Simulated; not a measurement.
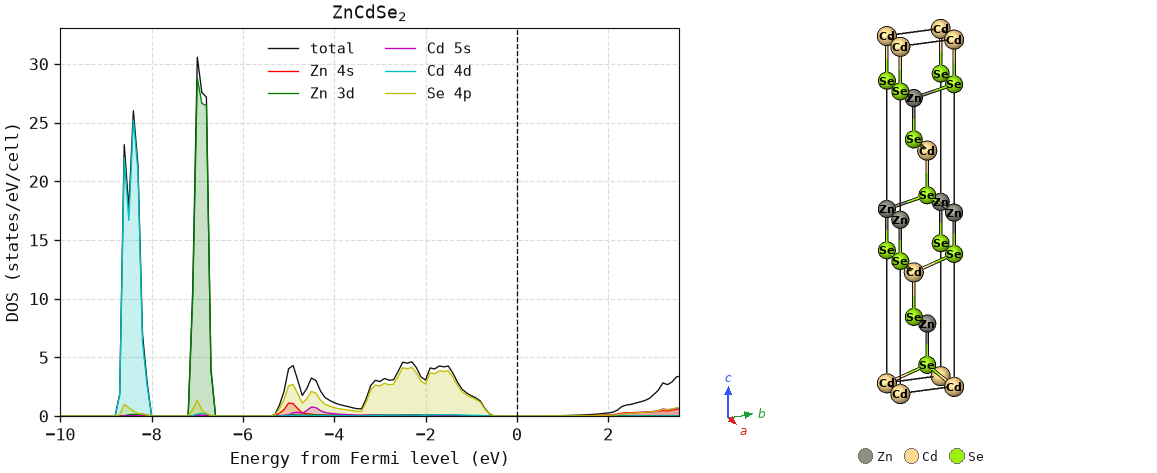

Density of states of ZnCdSe2, space group R3m (No. 160), 4 atoms in the cell, beside the structure. DFT r2SCAN, scalar-relativistic, plane waves, PAW, no spin polarisation, 9×9×9 k mesh, Gaussian smearing of 0.02 eV. Energies are counted from the Fermi level. The partial curves are projected on Löwdin-orthogonalised atomic shells.

There is a gap; over the k points computed it is 1.11 eV. By projected weight, the top eV of the valence band is Se 4p almost alone. The upper group of valence states starts about 4.6 eV under the valence-band top (which lies at −0.6 eV on this axis), with a gap beneath it; it holds about 12 electrons a cell. Over the range shown, the centre of the Zn 3d weight lies 6.8 eV below the Fermi level, and the shell is essentially full.

Run time: the r2SCAN single point behind this (4 atoms in its input) took 3.6 min on one thread of Intel Xeon 6975P-C (Granite Rapids). The host was shared, and the program was a development build.
